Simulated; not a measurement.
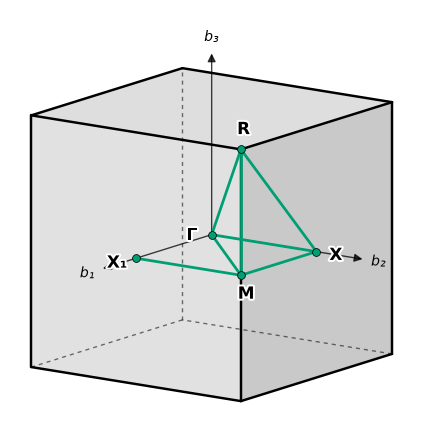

Crystal: Te2Ru, the geometry relaxed in a fixed cell with DFT PBE, scalar-relativistic, plane waves, PAW. The figure shows the first Brillouin zone with its special points and a band path. All values are computed from the atomic coordinates in the standard setting (tolerance 0.002 Å).

Labels and path follow the convention of Hinuma et al. (2017), as computed by seekpath; the arrows show the directions of the reciprocal primitive vectors b₁, b₂, b₃.

Question: What lattice type do the shape and the labels point to?

Answer: A simple cubic lattice (cP; extended symbol cP1). The zone is a cube: 6 faces (6 with 4 edges), 12 edges, 8 vertices.

Question: In which order does the conventional band path visit the special points?

Answer: Γ–X–M–Γ–R–X | R–M–X₁

Time and hardware: the PBE relaxation behind this (12 atoms in its input) took 78 s of wall time on 2 threads of Arm Neoverse V1. The host was shared, so the time is rough. The program was a development build.
